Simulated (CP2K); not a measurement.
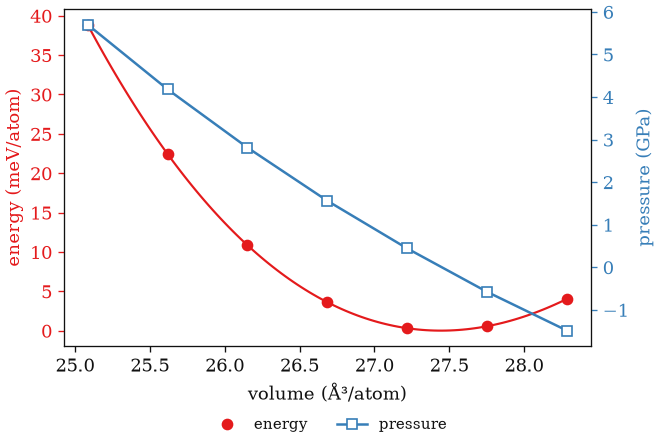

The figure shows the energy and pressure against volume for PbS, space group R3m (No. 160).

Starting cell:
```cif
data_structure
_symmetry_space_group_name_H-M 'P 1'
_symmetry_Int_Tables_number 1
_cell_length_a 4.2269
_cell_length_b 4.2269
_cell_length_c 4.2269
_cell_angle_alpha 59.975
_cell_angle_beta 59.975
_cell_angle_gamma 59.975
_cell_volume 53.37
loop_
_atom_site_label
_atom_site_type_symbol
_atom_site_fract_x
_atom_site_fract_y
_atom_site_fract_z
_atom_site_occupancy
Pb1 Pb 0.98057 0.98057 0.98057 1
S1 S 0.47504 0.47504 0.47504 1
```

How it was computed, with CP2K 2026.2: DFT in Gaussian orbitals with a plane-wave density, no spin polarisation; energies at scaled volumes of the given cell, shape and fractions fixed, counted from the fit's minimum, third-order Birch-Murnaghan fit. Level: PBE.

- k mesh: 8×8×8
- occupations: Fermi–Dirac
- smearing width: 0.05 eV
- potentials: GTH PBE with UZH TZVP basis
- density cutoff: 6123 eV
- program settings: ngrids 4, basis sets Pb TZVP-MOLOPT-PBE-GTH-q4, basis sets S TZVP-MOLOPT-PBE-GTH-q6, cutoff ry 450 Ry, rel cutoff ry 60 Ry

> Give the fitted equation-of-state parameters.

A third-order Birch–Murnaghan fit gives V0 = 27.44 Å³/atom, B0 = 52.6 GPa and B′ = 4.2.

> How does the pressure vary with volume?

It falls from 5.70 GPa at volume 25.08 Å³/atom to −1.49 GPa at 28.29 Å³/atom, and changes sign near 27.45 Å³/atom.

Keep in mind: spin-orbit coupling left out, heavy elements; the atomic fractions, and in a volume scan the shape, are frozen while scaling, which makes layered, chain and framework solids too stiff.

The computed values:

```tsv
volume (Å³/atom)	energy (meV/atom)	pressure (GPa)
25.08	38.87	5.70
25.62	22.45	4.18
26.15	10.85	2.81
26.69	3.61	1.56
27.22	0.31	0.44
27.75	0.57	-0.58
28.29	4.03	-1.49
```

The PBE equation of state behind this (2 atoms in its input) needed 1.7 min (wall time) on one thread of Intel Xeon Platinum 8488C (Sapphire Rapids). The host was shared, so the time is rough.
